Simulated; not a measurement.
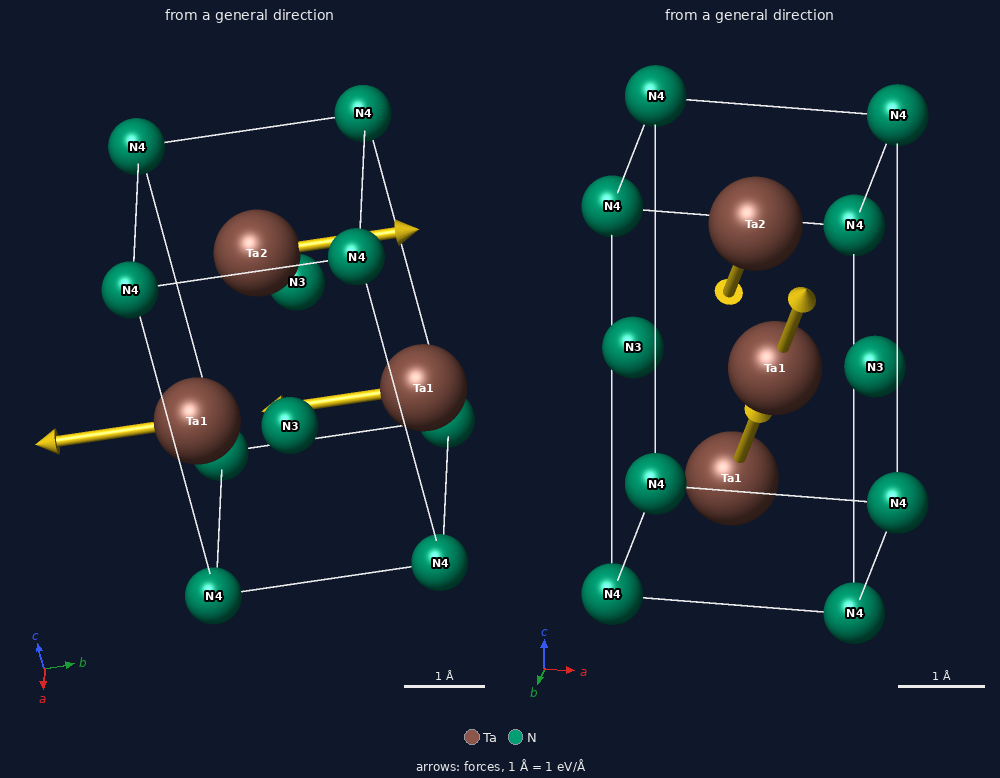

This spheres-only model is shown from two general directions. Lines trace the edges of the simulation cell. The arrows are the computed forces on the atoms.

System: TaN. Level of theory and settings: DFT PBEsol, scalar-relativistic, plane waves, PAW, wavefunction cutoff 420 eV, k-mesh 20×20×12, Gaussian smearing of 0.15 eV, no spin polarisation.

Is the structure at a minimum of the energy?

No. The atoms still feel forces of up to about 1.6 eV/Å, far above a usual threshold of 0.01 to 0.03 eV/Å.

Which atom is pushed hardest?

Ta1 and Ta2, about 1.6 eV/Å.

The cell started as a structure as deposited in the Crystallography Open Database. The cell was then strained or its atoms displaced on purpose. It was run through an electronic-structure code as a DFT input.

The PBEsol single point behind this (4 atoms in its input) took 20 s of wall time on 2 threads of AMD EPYC 7R43 (Zen 3), with a peak memory of 1 GiB. The host was shared, so the time is rough. The program was a development build.
